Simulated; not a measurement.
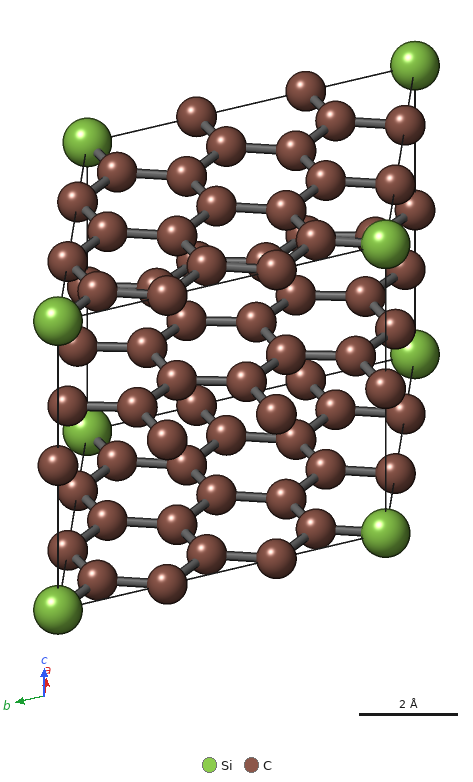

*The input geometry (ball-and-stick view of the cell of the calculation, seen at an oblique angle).*

Near neighbours in the crystal (not all of them lie inside the picture): Si has 3 C at 1.43 Å; C has 3 C at 1.43 Å; C has 2 C at 1.43 Å and 1 Si at 1.43 Å.

# Geometry relaxation of SiC35 (part 1 of 3)

The run: geometry relaxation of SiC35 (defect cell, 36 atoms in the cell). Method and program: DFT, PBE, plane-wave PAW, default files, scalar-relativistic, no spin polarisation.

The structure derives from an entry of the Crystallography Open Database. It belongs to a series of runs on one base structure; here: Si on a C site, charge +0, ions relaxed.

### Output
```
Warning: output.stress: scf.convergence.dr2_threshold = 1e-7 eV (the SCF's general default) is looser than the 3.6e-9 eV advised for a printed stress (1e-10 eV for each atom of the cell: 36). What an SCF threshold leaves in a stress goes as its square root, and in the free energy as the threshold itself, and one threshold admits the most on a small cell: of the crystals measured, under no hybrid functional and no lock of the moments, on runs that ended without the residual-converged pass, on stresses that held no estimate of that error, the worst erred by over 100 MPa in a component at 1e-7 eV an atom and by under 5 at 1e-10. Every solve of this run answers to scf.convergence.dr2_threshold, and the tensor of one is reported: a single SCF on the reported geometry and on this run's grids (its basis.xc_grid and basis.ecutrho_ratio typed), with scf.convergence.dr2_threshold at 3.6e-9 eV or tighter, prints it and tightens no other solve. Else set scf.convergence.dr2_threshold to 3.6e-9 eV or tighter. The threshold is an SCF's pass mark: one that does not reach it within its budget of iterations ends unconverged, or closes short of it on a stop that the run arms, and scf.convergence.dr2_threshold's page says what that costs each kind of run
Engine: dft, aarch64-unknown-linux-gnu
Pseudopotentials: kind: paw
Pseudopotential: Si, paw, valence charge 4, recommended cutoff 420 eV (normal), Si.paw
Pseudopotential: C, paw, valence charge 4, recommended cutoff 420 eV (normal), C.paw
Functional definition: PBE
  parameter kappa = 0.804
  parameter beta = 0.06672455060314922
  exchange = pbe_x(kappa = kappa, mu = beta*pi^2/3)
  correlation = pbe_c(beta = beta)
Crystal: 36 atoms, lattice volume = 322.877 Å³
Basis set: ecut = 420 eV, 6299 PW (Γ), exchange–correlation on 100×100×96 points (8 copies of the dense FFT grid, shifted against one another)
Bands: 108, of which v1, the nominal top of the filled ones, is band 72 counted from 1 (71 counted from 0)
Symmetry: 6 space group operations
Space group: P3m1 (ITA 156), of the structure as read, at distance tolerance 6.9e-5 Å
k-points: 7 of 27 (time reversal used)
Non-local potential: Si, projectors of the file, l = 0: 2, l = 1: 2, l = 2: 2
Non-local potential: C, projectors of the file, l = 0: 2, l = 1: 2, l = 2: 1
PAW form: soft (Blöchl's): semilocal exchange-correlation on the pseudo side does not see the compensation charge
PAW one-centre angular grid: Si, 110 points (default); XC on 64 Gauss nodes
PAW one-centre angular grid: C, 110 points (default); XC on 64 Gauss nodes
Initial density: superposition of atomic densities (neutral atoms: chi_scale 0, normalization atom), corrected by the library's trained network
Initial wavefunctions: pseudopotential atomic-orbital guess
Functional: x = pbe(κ = 0.804, μ = 0.2195149727645171), c = pbe(β = 0.06672455060314922)
SCF iter   1: F=—  HF=-9406.766996 eV  |F-HF|=—  |Δ(HF+E_count)|=         —  Δρ=6.98e-3  dr2=1.90e-1  ethr=1.77e-3  ⟨swp⟩=8.1  Hψ=4055  notcnv=0  defer=112
preconditioner: auto → Resta (q_TF=auto, 2.385 Å⁻¹)  ε∞=3.6  [insulator: Δε(μ)=0.090 eV  Ē_g=15.308 eV  σ=0.010 eV  W_gap=0.98  n_scr=70 (ndim 8)  ℏωp=24.8 eV  f_vac=0.002  D(μ)=0.55/eV (n_scr^D=0)  ε∞_Penn≈3.6]
SCF iter   2: F=—  HF=-9406.741770 eV  |F-HF|=—  |Δ(HF+E_count)|=   2.52e-2  Δρ=4.23e-3  dr2=1.35e-1  ethr=1.32e-4  ⟨swp⟩=2.0  Hψ=1260  notcnv=0  defer=192
SCF iter   3: F=—  HF=-9406.735081 eV  |F-HF|=—  |Δ(HF+E_count)|=   6.69e-3  Δρ=1.91e-3  dr2=1.17e-2  ethr=9.40e-5  ⟨swp⟩=1.1  Hψ=557  notcnv=0  defer=195
SCF iter   4: F=—  HF=-9406.734931 eV  |F-HF|=—  |Δ(HF+E_count)|=   1.49e-4  Δρ=1.01e-3  dr2=1.05e-2  ethr=8.11e-6  ⟨swp⟩=2.0  Hψ=1029  notcnv=0  defer=200
SCF iter   5: F=—  HF=-9406.734459 eV  |F-HF|=—  |Δ(HF+E_count)|=   4.72e-4  Δρ=1.68e-4  dr2=3.21e-4  ethr=7.26e-6  ⟨swp⟩=1.1  Hψ=587  notcnv=0  defer=200
SCF iter   6: F=-9406.734473 eV  HF=-9406.734472 eV  |F-HF|=1.17e-6  |Δ(HF+E_count)|=   1.30e-5  Δρ=3.77e-5  dr2=3.34e-6  ethr=1.56e-8  ⟨swp⟩=3.4  Hψ=2691  notcnv=0
SCF 1 converged in 6 iterations: F = -9406.734473 eV  dr2 = 3.34e-6
  greatest PAW one-centre occupation: 0.871 electrons in one spin orbital (limit 2), on the Si atom at site 0 (counted from 0), in its partial waves of l = 0
relax step   1: F+E_penalty+E_count = -9406.73447331 eV  Δ(F+E_penalty+E_count) = +0.000e0 eV  max|allowed force component| = 2.152e1 eV/Å  Δτ_max = 0.0000 Å  (6 SCF iters, dr2 threshold 2.25e-5 eV, accepted)
Initial density: handed on by an earlier stage of this run
Initial wavefunctions: those handed on with the density
iter 1 solved again at ethr=1.05e-3 eV; its pass at ethr=3.10e-3 eV (dr2=1.52e0 eV) is discarded
SCF iter   1: F=—  HF=-9412.312726 eV  |F-HF|=—  |Δ(HF+E_count)|=         —  Δρ=1.88e-2  dr2=1.51e0  ethr=1.05e-3  ⟨swp⟩=1.0  Hψ=2783  notcnv=0  defer=192
preconditioner: auto → Resta (q_TF=auto, 2.385 Å⁻¹)  ε∞=3.6  [insulator: Δε(μ)=0.064 eV  Ē_g=15.351 eV  σ=0.010 eV  W_gap=0.92  n_scr=70 (ndim 8)  ℏωp=24.8 eV  f_vac=0.001  D(μ)=1.82/eV (n_scr^D=8)  ε∞_Penn≈3.6]
SCF iter   2: F=—  HF=-9411.955140 eV  |F-HF|=—  |Δ(HF+E_count)|=   3.58e-1  Δρ=8.90e-3  dr2=3.07e-1  ethr=1.05e-3  ⟨swp⟩=2.1  Hψ=891  notcnv=0  defer=192
preconditioner: auto → Kerker (q_TF=auto, 2.385 Å⁻¹)  [metal: Δε(μ)=0.012 eV  Ē_g=15.344 eV  σ=0.010 eV  W_gap=0.29  n_scr=70 (ndim 8)  ℏωp=24.8 eV  f_vac=0.001  D(μ)=11.61/eV (n_scr^D=82)]
SCF iter   3: F=—  HF=-9411.875068 eV  |F-HF|=—  |Δ(HF+E_count)|=   8.01e-2  Δρ=2.20e-3  dr2=4.20e-2  ethr=2.13e-4  ⟨swp⟩=2.1  Hψ=1230  notcnv=0  defer=199
SCF iter   4: F=—  HF=-9411.870047 eV  |F-HF|=—  |Δ(HF+E_count)|=   5.02e-3  Δρ=6.95e-4  dr2=2.35e-3  ethr=2.92e-5  ⟨swp⟩=2.3  Hψ=984  notcnv=0  defer=199
SCF iter   5: F=—  HF=-9411.869654 eV  |F-HF|=—  |Δ(HF+E_count)|=   3.93e-4  Δρ=1.54e-4  dr2=2.75e-4  ethr=1.63e-6  ⟨swp⟩=2.0  Hψ=968  notcnv=0  defer=199
SCF iter   6: F=-9411.869646 eV  HF=-9411.869650 eV  |F-HF|=3.53e-6  |Δ(HF+E_count)|=   4.57e-6  Δρ=5.13e-5  dr2=2.29e-5  ethr=6.94e-8  ⟨swp⟩=2.3  Hψ=2353  notcnv=0
SCF 2 converged in 6 iterations: F = -9411.869646 eV  dr2 = 2.29e-5
  greatest PAW one-centre occupation: 0.790 electrons in one spin orbital (limit 2), on the Si atom at site 0 (counted from 0), in its partial waves of l = 0
relax step   2: F+E_penalty+E_count = -9411.86964605 eV  Δ(F+E_penalty+E_count) = -5.135e0 eV  max|allowed force component| = 8.417e0 eV/Å  Δτ_max = 0.1135 Å  (6 SCF iters, dr2 threshold 1.00e-4 eV, accepted)
[... from here on the SCF iterations and repeated set-up lines of each step are left out, up to the last step ...]
SCF 3 converged in 7 iterations: F = -9413.027001 eV  dr2 = 8.22e-6
relax step   3: F+E_penalty+E_count = -9413.02700117 eV  Δ(F+E_penalty+E_count) = -1.157e0 eV  max|allowed force component| = 5.736e-1 eV/Å  Δτ_max = 0.1055 Å  (7 SCF iters, dr2 threshold 1.00e-4 eV, accepted)
SCF 4 converged in 6 iterations: F = -9413.042880 eV  dr2 = 7.69e-7
relax step   4: F+E_penalty+E_count = -9413.04288049 eV  Δ(F+E_penalty+E_count) = -1.588e-2 eV  max|allowed force component| = 1.163e-1 eV/Å  Δτ_max = 0.0153 Å  (6 SCF iters, dr2 threshold 2.06e-5 eV, accepted)
SCF 5 converged in 7 iterations: F = -9413.038824 eV  dr2 = 8.68e-8
relax step   5: F+E_penalty+E_count = -9413.03882398 eV  Δ(F+E_penalty+E_count) = +4.057e-3 eV  max|allowed force component| = 1.878e-1 eV/Å  Δτ_max = 0.0361 Å  (7 SCF iters, rejected (line search))
SCF 6 converged in 7 iterations: F = -9413.048236 eV  dr2 = 7.59e-8
relax step   6: F+E_penalty+E_count = -9413.04823585 eV  Δ(F+E_penalty+E_count) = -5.355e-3 eV  max|allowed force component| = 2.159e-1 eV/Å  Δτ_max = 0.0173 Å  (7 SCF iters, accepted)
SCF 7 converged in 7 iterations: F = -9413.081883 eV  dr2 = 7.55e-7
relax step   7: F+E_penalty+E_count = -9413.08188281 eV  Δ(F+E_penalty+E_count) = -3.365e-2 eV  max|allowed force component| = 7.116e-1 eV/Å  Δτ_max = 0.1000 Å  (7 SCF iters, dr2 threshold 2.91e-6 eV, accepted)
SCF 8 converged in 6 iterations: F = -9413.182652 eV  dr2 = 2.76e-5
relax step   8: F+E_penalty+E_count = -9413.18265172 eV  Δ(F+E_penalty+E_count) = -1.008e-1 eV  max|allowed force component| = 1.318e0 eV/Å  Δτ_max = 0.1500 Å  (6 SCF iters, dr2 threshold 1.00e-4 eV, accepted)
SCF 9 converged in 6 iterations: F = -9413.414421 eV  dr2 = 9.74e-6
relax step   9: F+E_penalty+E_count = -9413.41442063 eV  Δ(F+E_penalty+E_count) = -2.318e-1 eV  max|allowed force component| = 1.704e0 eV/Å  Δτ_max = 0.2000 Å  (6 SCF iters, dr2 threshold 1.00e-4 eV, accepted)
SCF 10 converged in 6 iterations: F = -9413.644789 eV  dr2 = 4.71e-6
relax step  10: F+E_penalty+E_count = -9413.64478948 eV  Δ(F+E_penalty+E_count) = -2.304e-1 eV  max|allowed force component| = 1.628e0 eV/Å  Δτ_max = 0.1540 Å  (6 SCF iters, dr2 threshold 1.00e-4 eV, accepted)
SCF 11 converged in 5 iterations: F = -9413.955429 eV  dr2 = 3.53e-5
relax step  11: F+E_penalty+E_count = -9413.95542919 eV  Δ(F+E_penalty+E_count) = -3.106e-1 eV  max|allowed force component| = 5.061e-1 eV/Å  Δτ_max = 0.1947 Å  (5 SCF iters, dr2 threshold 1.00e-4 eV, accepted)
SCF 12 converged in 6 iterations: F = -9413.999184 eV  dr2 = 1.57e-5
relax step  12: F+E_penalty+E_count = -9413.99918415 eV  Δ(F+E_penalty+E_count) = -4.375e-2 eV  max|allowed force component| = 7.868e-1 eV/Å  Δτ_max = 0.1919 Å  (6 SCF iters, dr2 threshold 2.47e-5 eV, accepted)
SCF 13 converged in 5 iterations: F = -9414.020319 eV  dr2 = 1.28e-5
relax step  13: F+E_penalty+E_count = -9414.02031942 eV  Δ(F+E_penalty+E_count) = -2.114e-2 eV  max|allowed force component| = 2.352e-1 eV/Å  Δτ_max = 0.0903 Å  (5 SCF iters, dr2 threshold 5.98e-5 eV, accepted)
SCF 14 converged in 5 iterations: F = -9414.027956 eV  dr2 = 4.41e-6
relax step  14: F+E_penalty+E_count = -9414.02795623 eV  Δ(F+E_penalty+E_count) = -7.637e-3 eV  max|allowed force component| = 2.232e-2 eV/Å  Δτ_max = 0.0215 Å  (5 SCF iters, dr2 threshold 4.94e-6 eV, accepted)
iter 1 solved again at ethr=3.06e-9 eV; its pass at ethr=3.10e-3 eV (dr2=4.40e-6 eV) is discarded
SCF iter   1: F=—  HF=-9414.028092 eV  |F-HF|=—  |Δ(HF+E_count)|=         —  Δρ=3.09e-5  dr2=4.40e-6  ethr=3.06e-9  ⟨swp⟩=1.0  Hψ=1806  notcnv=0  defer=208
preconditioner: auto → Resta (q_TF=auto, 2.385 Å⁻¹)  ε∞=3.7  [insulator: Δε(μ)=0.575 eV  Ē_g=15.162 eV  σ=0.010 eV  W_gap=1.00  n_scr=70 (ndim 8)  ℏωp=24.8 eV  f_vac=0.021  D(μ)=0.00/eV (n_scr^D=0)  ε∞_Penn≈3.7]
SCF iter   2: F=—  HF=-9414.027956 eV  |F-HF|=—  |Δ(HF+E_count)|=   1.35e-4  Δρ=1.71e-5  dr2=1.54e-6  ethr=3.06e-9  ⟨swp⟩=2.0  Hψ=828  notcnv=0  defer=208
SCF iter   3: F=—  HF=-9414.027958 eV  |F-HF|=—  |Δ(HF+E_count)|=   1.27e-6  Δρ=9.36e-6  dr2=3.56e-7  ethr=1.07e-9  ⟨swp⟩=2.0  Hψ=932  notcnv=0  defer=208
SCF iter   4: F=-9414.027958 eV  HF=-9414.027958 eV  |F-HF|=6.26e-9  |Δ(HF+E_count)|=   1.69e-7  Δρ=1.22e-6  dr2=4.57e-9  ethr=6.94e-11  ⟨swp⟩=3.0  Hψ=2408  notcnv=0
SCF 15 converged in 4 iterations: F = -9414.027958 eV  dr2 = 4.57e-9
relax step  15: F+E_penalty+E_count = -9414.02795776 eV  Δ(F+E_penalty+E_count) = -1.535e-6 eV  max|allowed force component| = 2.204e-2 eV/Å  Δτ_max = 0.0000 Å  (4 SCF iters, accepted)
```

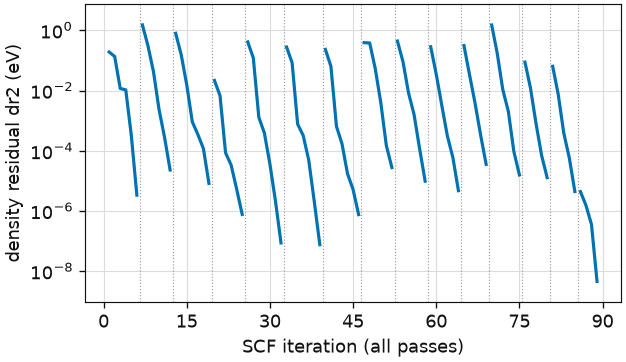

*Convergence of the self-consistent field: density residual dr2 against the SCF iteration. The dotted lines part the SCF passes of the relaxation: geometry steps, rejected trials and re-solves on a re-selected basis.*

The 15 passes take 4 to 7 iterations each, 89 in all.

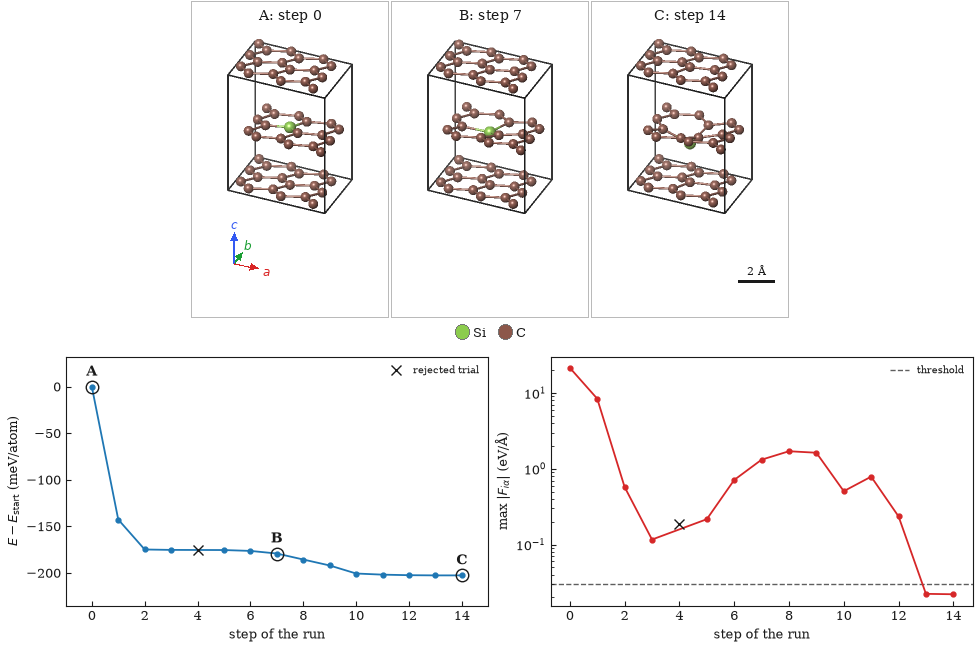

*Frames of the relaxation (ball-and-stick view of the cell of the calculation (origin shifted), seen slightly off an axis) above the curves, on which the letters mark them (the first geometry is step 0 here and step 1 in the log).*

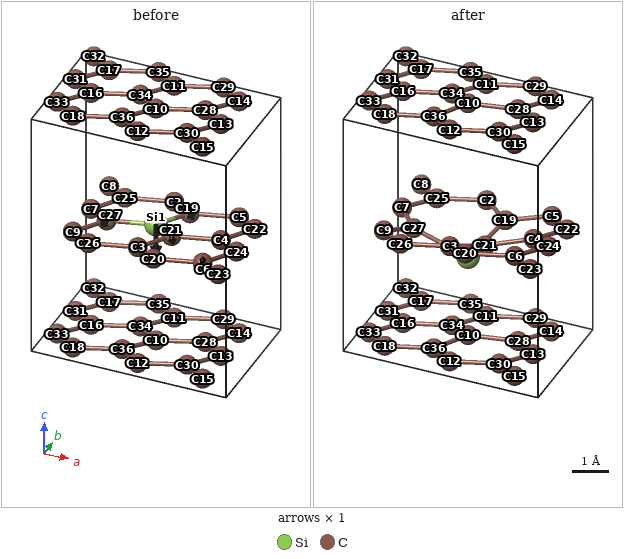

*Before (left) and after (right) the relaxation, at one scale (ball-and-stick view of the cell of the calculation (origin shifted), seen slightly off an axis). The black arrows give the displacements, at true length.*

The atom that moves furthest is Si1 (0.95 Å). By element the largest moves are Si 0.95 Å, C 0.28 Å. The cell doesn't change. Among the contacts that change: Si1–C19 1.426 → 1.745 Å, C2–C19 1.426 → 1.399 Å, C2–C20 1.426 → 1.406 Å, C10–C28 1.426 → 1.445 Å. Among the angles that change: C19–Si1–C21 119.9° → 102.7°, C3–C21–C4 119.9° → 125.5°, C21–C4–C24 119.9° → 115.8°. After 14 geometry steps the energy has fallen by 203 meV per atom. Largest force component: 22 eV/Å at the start, 0.022 eV/Å at the end. The line search rejected the trial step at point 4 (counted from 0) and went back. (Atoms are counted from 1 in the order of the input.)

```
NSCF: frozen V_eff on 7 k-points
the band table was solved once a step of the walk had ended and its energy, with any forces and stress, was formed, with the checks that follow a solve (4486 applications of the Hamiltonian). They found nothing against the state; the energy, forces and stress were not computed again (output.eigenvalues in the input reference)
SCF converged after 4 iterations
Free energy (F): -9414.027958 eV
Harris-Foulkes:  -9414.027958 eV  (|F-HF|=6.26e-9)
Internal energy: -9414.027958 eV  (E = F + TS)
E sigma→0 (E₀):  -9414.027958 eV
Fermi energy:    7.135180 eV
--- Per-component energies (eV) ---
  E_band       = -271.253570
  E_kinetic    = 3238.489949
  E_local      = -5484.520759  (includes V_loc(G=0)·N_el)
  E_nonlocal   = 985.320783
  E_hartree    = 1682.526539
  E_xc         = -1740.638334
  E_vxc        = -2134.062480  (∫ρ·V_xc dr)
  E_paw        = -3990.774277  (= ΣΔE_a)
  E_vpaw       = -241.533982  (= ΣTr[D̂ρ^β])
  E_aug_tail   = 0.000267  (compensation charges beyond the density's cutoff)
  E_ewald      = -4104.432125
  E_smearing   = -0.000000  (= −TS)
  E_closure    = -0.000000  (closes the sum)
  Σ components = -9414.027958   (vs F -9414.027958, Δ=0.00e0)
--- Forces (eV/Å), atoms counted from 1 ---
  atom   1  Si     0.00000000    -0.00000000    -0.01563669
  atom   2  C     -0.00333758     0.00407204    -0.00277466
  atom   3  C      0.00185771    -0.00492645    -0.00277466
  atom   4  C      0.00519528     0.00085440    -0.00277466
  atom   5  C      0.00333758     0.00407204    -0.00277466
  atom   6  C      0.00000000    -0.00000000     0.00560474
  atom   7  C     -0.00519528     0.00085440    -0.00277466
  atom   8  C      0.00000000    -0.00000000     0.01894651
  atom   9  C     -0.00185771    -0.00492645    -0.00277466
  atom  10  C      0.00000000     0.00000000     0.02204288
  atom  11  C      0.00206764    -0.00206229    -0.00078176
  atom  12  C     -0.00075218     0.00282178    -0.00078176
  atom  13  C     -0.00281982    -0.00075948    -0.00078176
  atom  14  C     -0.00206764    -0.00206229    -0.00078176
  atom  15  C      0.00000000     0.00000000    -0.01932028
  atom  16  C      0.00281982    -0.00075948    -0.00078176
  atom  17  C      0.00000000     0.00000000    -0.00844398
  atom  18  C      0.00075218     0.00282178    -0.00078176
  atom  19  C      0.00000000    -0.00710499     0.00535457
  atom  20  C      0.00181435     0.00104752     0.00214311
  atom  21  C     -0.00615311     0.00355250     0.00535457
  atom  22  C      0.00417910     0.00241280    -0.00323437
  atom  23  C     -0.00181435     0.00104752     0.00214311
  atom  24  C      0.00000000    -0.00209503     0.00214311
  atom  25  C     -0.00417910     0.00241280    -0.00323437
  atom  26  C      0.00000000    -0.00482561    -0.00323437
  atom  27  C      0.00615311     0.00355250     0.00535457
  atom  28  C      0.01316680     0.00760186     0.00021810
  atom  29  C      0.00000000     0.00200973    -0.00088722
  atom  30  C      0.00174047    -0.00100486    -0.00088722
  atom  31  C      0.00000000     0.00081089     0.00245433
  atom  32  C      0.00070225    -0.00040544     0.00245433
  atom  33  C     -0.00174047    -0.00100486    -0.00088722
  atom  34  C     -0.01316680     0.00760186     0.00021810
  atom  35  C     -0.00070225    -0.00040544     0.00245433
  atom  36  C      0.00000000    -0.01520371     0.00021810
  max |Σ_I F_I| component: 2.59e-7 eV/Å
--- Stress (GPa, compression-positive) ---
        7.891581       0.000000       0.000000
        0.000000       7.891581       0.000000
        0.000000       0.000000       2.784156
  P = ⅓ Tr σ = 6.1891 GPa (61.891 kbar)
```

Time and hardware: the run behind this (36 atoms in its input) took 4.2 min of wall time on one thread of Arm Neoverse V2. The command was `dft run input.yaml --threads 1 --pin off --max-ram 2560MiB --backend cpu --events-out ev --progress --plain --runs-dir out`. The host was shared with other jobs. The program was a development build.
